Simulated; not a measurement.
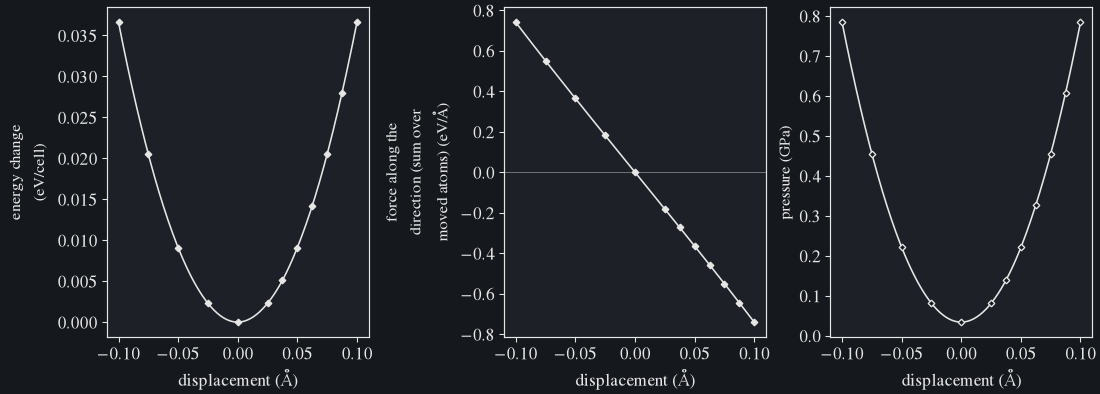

Calculation: all atoms of one element of a crystal moved along a line, all else fixed, by plane-wave density functional theory with PAW datasets, free energies less that of the undisturbed cell, pressure positive in compression; scalar-relativistic. Level: PBE, no spin polarisation.

```
       setting                                                value
   wave cutoff                                               420 eV
        k mesh                                             22×22×22
   occupations                                             Gaussian
smearing width                                              0.15 eV
       k shift                               (0, 0, 0) (mesh steps)
         start                                              relaxed
 moved element                                                   Co
     direction  (-0.5774, -0.5774, -0.5774) (Cartesian unit vector)
```

The given structure:
```yaml
crystal:
  lattice:
    - [2.85190, 0.00000, 0.00000]
    - [0.00000, 2.85190, 0.00000]
    - [0.00000, 0.00000, 2.85190]
  atoms:
    - { symbol: Al, position: [0.00000, 0.00000, 0.00000] }
    - { symbol: Co, position: [0.50000, 0.50000, 0.50000] }
```

Figure. Energy change, force along the direction (sum over moved atoms) and pressure against displacement for AlCo, space group Pm-3m (No. 221).

The points at displacement −0.075, −0.025, 0.05 and 0.1 follow from computed ones by symmetry.

The energy rises on both sides of the starting structure, which is therefore a minimum along this path. The energy change is 0.0366 eV/cell at displacement −0.1000 Å and 0.0366 eV/cell at 0.1000 Å; the lowest computed point is at displacement 0.0000 Å (0.0000 eV/cell). The force along the direction (sum over moved atoms) falls from 0.74 eV/Å at displacement −0.1000 Å to −0.74 eV/Å at 0.1000 Å, and changes sign near 0.000 Å. The pressure goes from 0.784 GPa at displacement −0.1000 Å to 0.784 GPa at 0.1000 Å, not monotonically, with a low of 0.034 GPa at 0.0000 Å. The harmonic force constant k (E = k x²/2 near the start) is 7.25 eV/Å².

Limits of the calculation: no spin polarisation, a magnetic state may lie lower.

Timing: 8 of the runs behind this (PBE single point; inputs of 2 atoms) took 8.5 to 41 s of wall time each (median 28 s), on one thread of Arm Neoverse V1. Launch command: `dft run input.yaml --threads 1 --pin off --max-ram 2560MiB --backend cpu --events-out ev --progress --plain --runs-dir out`. The hosts were shared, so the times are rough. The program was a development build.
